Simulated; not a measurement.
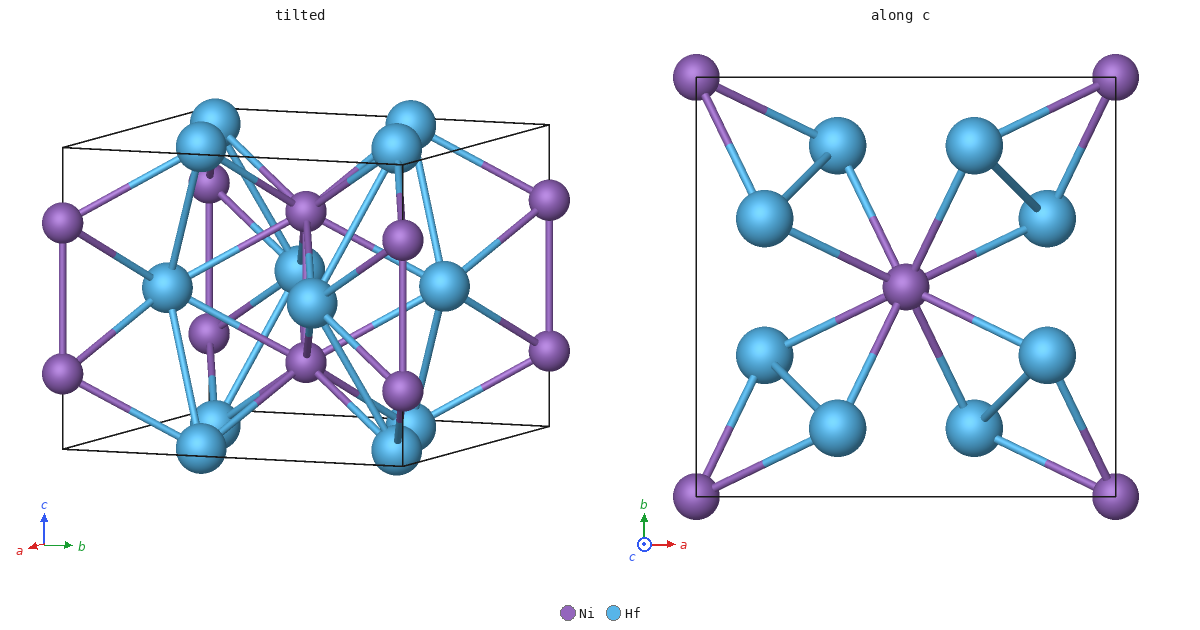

A ball-and-stick picture of a crystal structure, seen slightly off an axis and along the c axis. The lines enclose the conventional unit cell; boundary atoms appear with their images. Cell: a = 6.43 Å, b = 6.43 Å, c = 5.27 Å, α = 90.00°, β = 90.00°, γ = 90.00°.

The picture shows a structure as deposited in the Crystallography Open Database, scaled to 101.1 % of the listed volume; the geometry isn't optimised. It went into a calculation with the program.

**What can be read from this drawing?**

Its composition is Hf2Ni. The atoms follow space group I4/mcm (No. 140); the Bravais lattice is body-centred tetragonal. Content of the cell: 8 Hf, 4 Ni (Z = 4). Each Ni atom is coordinated by eight Hf and two Ni (about 2.7 Å to Hf, 2.6 Å to Ni). Each Hf has four Ni and three Hf (about 2.7 Å to Ni, 3.0 to 3.1 Å to Hf). Not all metal-metal contacts are counted. The bonds build a three-dimensional framework.

Run with DFT, PAW plane waves, PBE, spin-orbit and these settings: a basis cut at 420 eV, k-points about 0.26 Å⁻¹ apart, Fermi-Dirac smearing of 0.1 eV, no moments seeded, so the run stays non-magnetic, spinor wavefunctions.

**What does the calculation say: metal or gapped?**

A metal: bands cross the Fermi level.

**What are the atomic charges by Bader's partition?**

Hf +0.69 e; Ni -1.38 e.

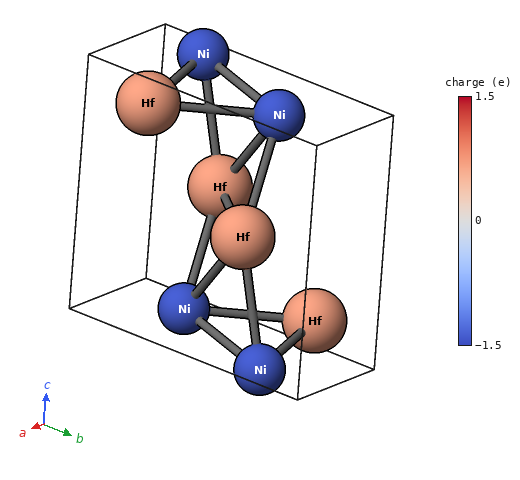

The atoms coloured by those charges. The run's cell of 6 atoms is drawn, so axes and origin can differ from the first picture.

**Do the forces and the stress vanish for this geometry?**

No. The largest force is 0.12 eV/Å, on Hf. The pressure is -1.1 GPa, so the cell would contract. The stress isn't hydrostatic: its largest component is 1.8 GPa in size.

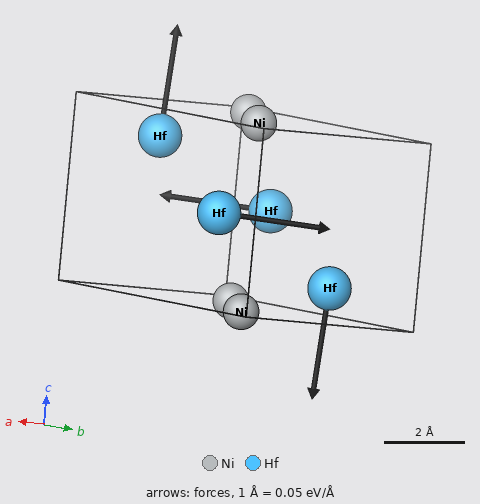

The forces as arrows. The run's cell of 6 atoms is drawn, so axes and origin can differ from the first picture.

The run behind this (6 atoms in its input) took 3.4 min of wall time on 2 threads (processor not recorded). The program was a development build.
